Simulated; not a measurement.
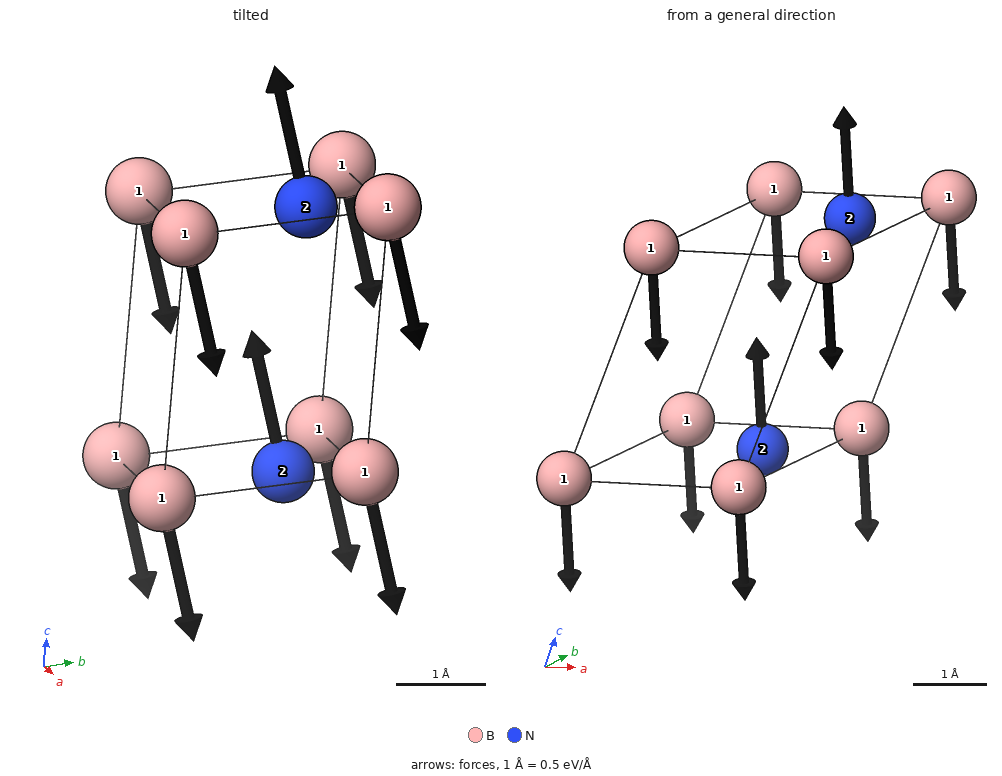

This spheres-only model is shown slightly off an axis and from a general direction. The frame is the cell (the run's own, in a reduced setting); atoms at its boundary are shown with their periodic copies. The arrows are the computed forces on the atoms.

System: BN. Theory: DFT PBE, scalar-relativistic, plane waves, PAW. Numerical settings: 420 eV cutoff, k-points about 0.25 Å⁻¹ apart, Gaussian smearing of 0.02 eV, no spin polarisation.

Is the structure at rest?

Answer. No. The atoms still feel forces of up to about 0.68 eV/Å, far above a usual threshold of 0.01 to 0.03 eV/Å.

Identify the atom with the maximum force.

Answer. B1 and N2, about 0.68 eV/Å.

The structure was taken from a structure listed in the Materials Project. The cell was then strained or its atoms displaced on purpose. The program was used for an electronic-structure calculation on it.

Run time: the PBE single point behind this (2 atoms in its input) took 3.1 s (wall time) on one thread (processor not recorded). The program was a development build.
